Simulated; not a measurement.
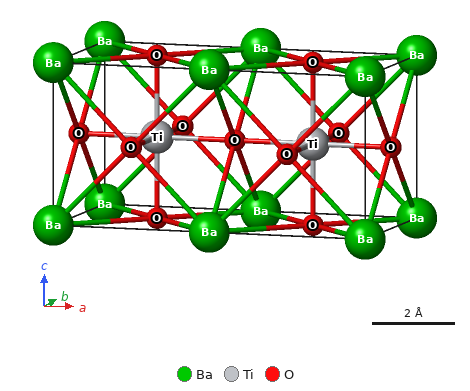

Figure 1. The structure (ball-and-stick view of the cell of the calculation, seen slightly off an axis).

BaTiO₃: single-point calculation

System: BaTiO₃ (Pm-3m, 10 atoms in the cell).
Method: DFT with r2SCAN, PAW plane waves, no spin polarisation.

The structure derives from an entry of the Crystallography Open Database.

Output:
```
Engine: dft, aarch64-unknown-linux-gnu
Pseudopotentials: kind: paw
Pseudopotential: Ba, paw, valence charge 10, recommended cutoff 500 eV (meta_gga), Ba.paw
Pseudopotential: Ti, paw, valence charge 12, recommended cutoff 500 eV (meta_gga), Ti.paw
Pseudopotential: O, paw, valence charge 6, recommended cutoff 500 eV (meta_gga), O.paw
Functional definition: r2SCAN
  parameter k0 = 0.174
  parameter k1 = 0.065
  parameter a1 = 4.9479
  exchange = r2scan_x(k0 = k0, k1 = k1, a1 = a1)
  correlation = r2scan_c
Crystal: 10 atoms, lattice volume = 132.887 Å³
Basis set: ecut = 500 eV, 3429 PW (Γ), exchange–correlation on 240×120×120 points (64 copies of the dense FFT grid, shifted against one another)
Bands: 50, of which v1, the nominal top of the filled ones, is band 40 counted from 1 (39 counted from 0)
Symmetry: 32 space group operations
Space group: Pm-3m (ITA 221), of the structure as read, at distance tolerance 1.5e-3 Å
k-points: 12 of 75
Non-local potential: Ba, projectors of the file, l = 0: 3, l = 1: 2, l = 2: 2, l = 3: 2
Non-local potential: Ti, projectors of the file, l = 0: 3, l = 1: 2, l = 2: 3, l = 3: 1
Non-local potential: O, projectors of the file, l = 0: 2, l = 1: 2, l = 2: 1
PAW form: soft (Blöchl's): semilocal exchange-correlation on the pseudo side does not see the compensation charge
PAW frozen core: Ba, regenerated for the run's functional (the file was generated under x = pbe(κ = 0.804, μ = 0.2195149727645171), c = pbe(β = 0.06672455060314922))
PAW frozen core: Ti, regenerated for the run's functional (the file was generated under x = pbe(κ = 0.804, μ = 0.2195149727645171), c = pbe(β = 0.06672455060314922))
PAW frozen core: O, regenerated for the run's functional (the file was generated under x = pbe(κ = 0.804, μ = 0.2195149727645171), c = pbe(β = 0.06672455060314922))
PAW one-centre angular grid: Ba, 302 points (default); XC on 160 Gauss nodes
PAW one-centre angular grid: Ti, 590 points (default); XC on 160 Gauss nodes
PAW one-centre angular grid: O, 302 points (default); XC on 160 Gauss nodes
Initial density: superposition of atomic densities (neutral atoms: chi_scale 0, normalization atom), corrected by the library's trained network
Initial wavefunctions: pseudopotential atomic-orbital guess
Functional: x = r2scan, c = r2scan; τ floored in thin density (d = 2e-4 eV/Å³)
SCF iter   1: F=—  HF=-20367.305431 eV  |F-HF|=—  |Δ(HF+E_count)|=         —  Δρ=2.22e-2  dr2=8.44e-1  dr2_τ=4.53e-1  ethr=1.77e-3  ⟨swp⟩=6.5  Hψ=2564  notcnv=0
preconditioner: auto → Resta (q_TF=auto, 2.507 Å⁻¹)  ε∞=5.1  [insulator: Δε(μ)=2.668 eV  Ē_g=12.655 eV  σ=0.069 eV  W_gap=1.00  n_scr=38 (ndim 8)  ℏωp=25.8 eV  f_vac=0.000  D(μ)=0.00/eV (n_scr^D=0)  ε∞_Penn≈5.1]
SCF iter   2: F=—  HF=-20367.480896 eV  |F-HF|=—  |Δ(HF+E_count)|=   1.75e-1  Δρ=1.22e-2  dr2=1.30e-1  dr2_τ=4.80e-2  ethr=1.05e-3  ⟨swp⟩=3.2  Hψ=1109  notcnv=0  defer=29
SCF iter   3: F=—  HF=-20367.463631 eV  |F-HF|=—  |Δ(HF+E_count)|=   1.73e-2  Δρ=3.68e-3  dr2=1.25e-2  dr2_τ=9.04e-4  ethr=1.63e-4  ⟨swp⟩=2.0  Hψ=878  notcnv=0  defer=29
SCF iter   4: F=—  HF=-20367.461808 eV  |F-HF|=—  |Δ(HF+E_count)|=   1.82e-3  Δρ=1.51e-3  dr2=2.24e-3  dr2_τ=3.54e-4  ethr=1.57e-5  ⟨swp⟩=2.0  Hψ=1046  notcnv=0  defer=29
SCF iter   5: F=—  HF=-20367.461504 eV  |F-HF|=—  |Δ(HF+E_count)|=   3.03e-4  Δρ=3.07e-4  dr2=9.91e-5  dr2_τ=8.17e-6  ethr=2.81e-6  ⟨swp⟩=2.5  Hψ=838  notcnv=0  defer=29
SCF iter   6: F=—  HF=-20367.461509 eV  |F-HF|=—  |Δ(HF+E_count)|=   4.45e-6  Δρ=7.75e-5  dr2=8.97e-6  dr2_τ=6.54e-7  ethr=1.24e-7  ⟨swp⟩=2.2  Hψ=899  notcnv=0  defer=29
SCF iter   7: F=—  HF=-20367.461508 eV  |F-HF|=—  |Δ(HF+E_count)|=   2.61e-7  Δρ=4.38e-5  dr2=2.28e-6  dr2_τ=2.63e-7  ethr=1.12e-8  ⟨swp⟩=2.0  Hψ=884  notcnv=0  defer=29
SCF iter   8: F=-20367.461508 eV  HF=-20367.461508 eV  |F-HF|=5.60e-8  |Δ(HF+E_count)|=   3.62e-7  Δρ=8.26e-6  dr2=8.44e-8  dr2_τ=1.04e-8  ethr=1.25e-10  ⟨swp⟩=12.3  Hψ=4676  notcnv=0
SCF 1 converged in 8 iterations: F = -20367.461508 eV  dr2 = 8.44e-8
  greatest PAW one-centre occupation: 0.999 electrons in one spin orbital (limit 2), on the Ti atom at site 3 (counted from 0), in its partial waves of l = 0
```

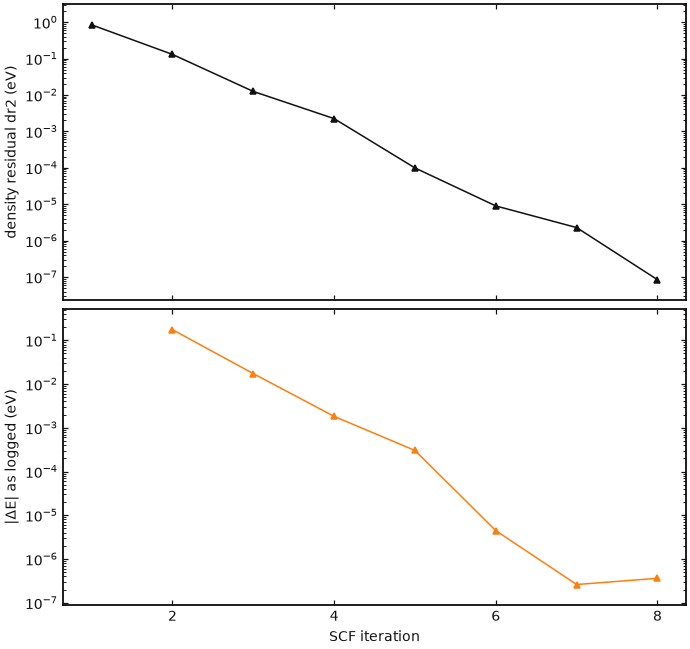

Figure 2. Convergence of the self-consistent field: density residual dr2 and size of the energy change against the SCF iteration. The residual falls at every step.

```
SCF converged after 8 iterations
Free energy (F): -20367.461508 eV
Harris-Foulkes:  -20367.461508 eV  (|F-HF|=5.60e-8)
Internal energy: -20367.461508 eV  (E = F + TS)
E sigma→0 (E₀):  -20367.461508 eV
Fermi energy:    10.500057 eV
--- Per-component energies (eV) ---
  E_band       = -389.310056
  E_kinetic    = 1938.189811
  E_local      = -4268.235152  (includes V_loc(G=0)·N_el)
  E_nonlocal   = 397.967969
  E_hartree    = 1657.012765
  E_xc         = -948.321938
  E_vxc        = -1205.343180  (∫ρ·V_xc dr)
  E_paw        = -13568.319698  (= ΣΔE_a)
  E_vpaw       = -639.509390  (= ΣTr[D̂ρ^β])
  E_aug_tail   = 0.006016  (compensation charges beyond the density's cutoff)
  E_vtau       = 73.587916  (kinetic-family band-sum trace: ∫τ·v_τ [+ j·A + Jᵃ·Aᵃ] dr)
  E_ewald      = -5575.203554
  E_core_change = -0.557728  (= ΣΔE_core)
  E_smearing   = -0.000000  (= −TS)
  E_closure    = 0.000000  (closes the sum)
  Σ components = -20367.461508   (vs F -20367.461508, Δ=0.00e0)
--- Forces (eV/Å), atoms counted from 1 ---
  atom   1  Ba    -0.00000000     0.00000000    -0.00000000
  atom   2  Ba     0.00000000     0.00000000    -0.00000000
  atom   3  Ti    -0.00000000    -0.00000000     0.00000000
  atom   4  Ti     0.00000000     0.00000000     0.00000000
  atom   5  O     -0.00000000    -0.00000000     0.00000000
  atom   6  O     -0.00000000     0.00000000    -0.00000000
  atom   7  O     -0.00000000    -0.00000000     0.00000000
  atom   8  O     -0.00000000    -0.00000000     0.00000000
  atom   9  O     -0.00000000     0.00000000     0.00000000
  atom  10  O     -0.00000000     0.00000000     0.00000000
  max |Σ_I F_I| component: 2.39e-28 eV/Å
--- Stress (GPa, compression-positive) ---
       -6.910019       0.000000       0.000000
        0.000000      -6.896165       0.000000
        0.000000       0.000000      -6.896165
  P = ⅓ Tr σ = -6.9008 GPa (-69.008 kbar)
--- Band table (eV; the first three rows and the last of 12) ---
  k-point 0: bands = ["-49.5375", "-49.5368", "-24.7018", "-24.6552", "-24.6552", "-24.6551", "-24.6535", "-24.6535", "-15.8962", "-15.7870", "-8.4154", "-8.2481", "-7.6103", "-7.6094", "-7.5824", "-7.3458", "-0.6659", "-0.6659", "-0.6658", "-0.5106", "-0.5106", "-0.3333", "5.5222", "6.7972", "6.7972", "7.1574", "7.1579", "7.1579", "7.6510", "7.7302", "7.7314", "7.7314", "8.4166", "8.4166", "8.4171", "8.7985", "8.7985", "9.3504", "9.3505", "9.3505", "11.5642", "11.5643", "11.5643", "11.6738", "13.1546", "13.1546", "13.4878", "13.4879", "13.4921", "15.1609"]
  k-point 1: bands = ["-49.5373", "-49.5365", "-24.7009", "-24.6714", "-24.6694", "-24.6546", "-24.6545", "-24.6529", "-15.8591", "-15.7629", "-8.2687", "-8.2565", "-7.6007", "-7.5641", "-7.5557", "-7.4115", "-0.6138", "-0.6137", "-0.5949", "-0.5498", "-0.4777", "-0.4496", "5.4692", "6.4950", "6.5126", "6.5802", "6.8424", "7.0703", "7.0707", "7.4636", "8.0374", "8.0891", "8.0894", "8.1551", "8.3835", "8.4342", "8.5734", "8.8327", "9.1202", "9.1202", "11.6014", "12.1886", "12.1887", "12.2487", "13.1594", "13.2408", "13.4893", "14.0306", "14.3871", "15.7924"]
  k-point 2: bands = ["-49.5369", "-49.5361", "-24.6995", "-24.6975", "-24.6950", "-24.6537", "-24.6536", "-24.6520", "-15.7977", "-15.7231", "-8.3895", "-7.9661", "-7.5857", "-7.5340", "-7.5196", "-7.3837", "-0.7111", "-0.6939", "-0.5260", "-0.5259", "-0.3647", "-0.3463", "5.3109", "5.6732", "5.7457", "5.7583", "6.8449", "6.8450", "6.9562", "7.0535", "7.7628", "7.7676", "7.7676", "7.7873", "7.8360", "8.5456", "8.5734", "8.8403", "8.8404", "9.3909", "11.6632", "13.0225", "13.0227", "13.0422", "13.1684", "13.4916", "13.5280", "14.3262", "15.3707", "16.8945"]
  k-point 11: bands = ["-49.5360", "-49.5357", "-24.6948", "-24.6946", "-24.6938", "-24.6936", "-24.6863", "-24.6635", "-15.7152", "-15.6846", "-7.8881", "-7.6427", "-7.5147", "-7.4846", "-7.4530", "-7.4458", "-1.1278", "-1.1091", "-0.8839", "-0.8541", "-0.8359", "-0.5227", "5.3606", "5.4086", "5.8214", "5.8265", "6.0239", "6.1361", "6.6905", "6.8667", "7.1067", "7.1172", "7.1228", "7.3473", "8.6403", "8.7877", "9.1132", "9.1691", "9.3377", "9.3510", "13.1742", "13.2010", "13.5000", "13.5174", "13.5213", "13.6029", "15.0979", "16.4170", "16.8361", "16.8888"]
```

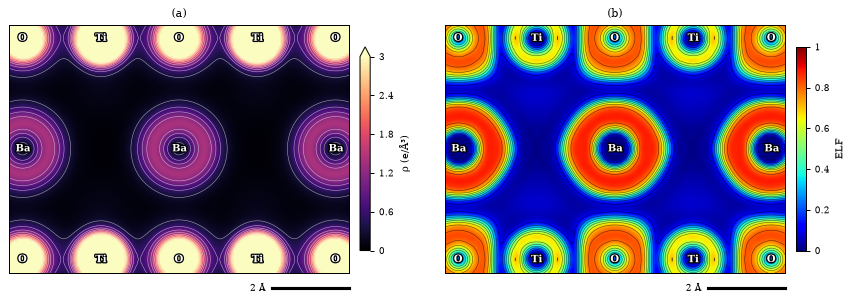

Figure 3. (a) valence charge density (pseudo); (b) ELF on the (011̄) plane of the calculation cell. The plane passes through Ba, Ti and O nuclei. Ti–O (2.03 Å): the density is about 0.59 e/Å³ at the midpoint; the ELF is about 0.20 at the midpoint. Ba–O (2.86 Å): the density is about 0.18 e/Å³ at the midpoint; the ELF is about 0.10 at the midpoint (ionic bonding with no shared pair). Away from the nuclei the density in this plane falls to 0.03 e/Å³ at its lowest. The strong features right at Ba and Ti lie inside the PAW spheres (semicore, d or f shells) and say nothing about bonding. In a PAW calculation such maps are meaningful between the atoms, not at the nuclei.

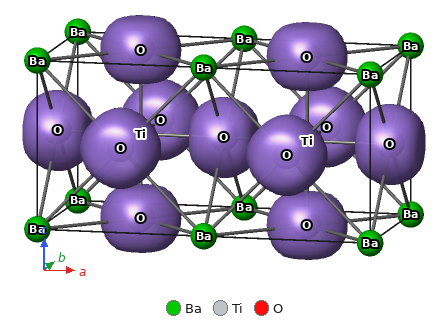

Figure 4. Isosurface of the electron localisation function at 0.65 (purple), seen slightly off an axis. Only the valence region is drawn (cores and ρ < 0.01 e/Å³ removed). Sticks mark near contacts. The outline is the calculation cell. Along the contacts the grid gives the following. Ti–O (2.03 Å): the ELF is about 0.20 at the midpoint.

This output came from the following input.

Input:
```yaml
crystal:
  lattice:
    - [8.1005367, 0.0, 0.0]
    - [0.0, 4.05026835, 0.0]
    - [0.0, 0.0, 4.05026835]
  atoms:
    - { symbol: Ba, position: [0.0, 0.0, 0.0] }
    - { symbol: Ba, position: [0.5, 0.0, 0.0] }
    - { symbol: Ti, position: [0.25, 0.5, 0.5] }
    - { symbol: Ti, position: [0.75, 0.5, 0.5] }
    - { symbol: O, position: [0.0, 0.5, 0.5] }
    - { symbol: O, position: [0.5, 0.5, 0.5] }
    - { symbol: O, position: [0.25, 0.0, 0.5] }
    - { symbol: O, position: [0.75, 0.0, 0.5] }
    - { symbol: O, position: [0.25, 0.5, 0.0] }
    - { symbol: O, position: [0.75, 0.5, 0.0] }
  symmetry: { tolerance: 0.0003 }
kpoints:
  mp_grid: { grid: [3, 5, 5], shift: [0, 0, 0] }
magnetization:
  spin_polarized: false
scf:
  occupations: { method: gaussian, width: 0.0689 }
hamiltonian:
  pseudopotentials: { kind: paw }
  xc: r2scan
basis:
  ecutwfc: 500
output:
  forces: true
  stress: true
  eigenvalues: true
  write_density: true
  write_potential: true
  elf: true
  volumetric_format: npy
```

Launch command:
```bash
dft run input.yaml --threads 1 --pin off --max-ram 2560MiB --backend cpu --events-out ev --progress --plain --runs-dir out
```

Summary:

```json
{"quantity": "outcome", "value": "converged"}
{"quantity": "space group (tolerance 0.01 Å)", "value": "Pm-3m (221)"}
{"quantity": "electrons treated", "value": "80"}
{"quantity": "free energy", "value": "−20367.4615 eV"}
{"quantity": "Fermi energy", "value": "10.500 eV"}
{"quantity": "gap on the k-point mesh", "value": "2.13 eV"}
{"quantity": "pressure", "value": "−6.90 GPa"}
{"quantity": "largest force (length of the vector)", "value": "under 0.001 eV/Å"}
{"quantity": "hardware", "value": "1 thread of Arm Neoverse V2, 24 GiB of memory available, shared host"}
{"quantity": "wall time", "value": "15 s"}
{"quantity": "peak memory", "value": "0.65 GiB"}
```

Notes:

The cell is under a tension of 6.9 GPa at this level, so it is not at its volume of zero pressure.
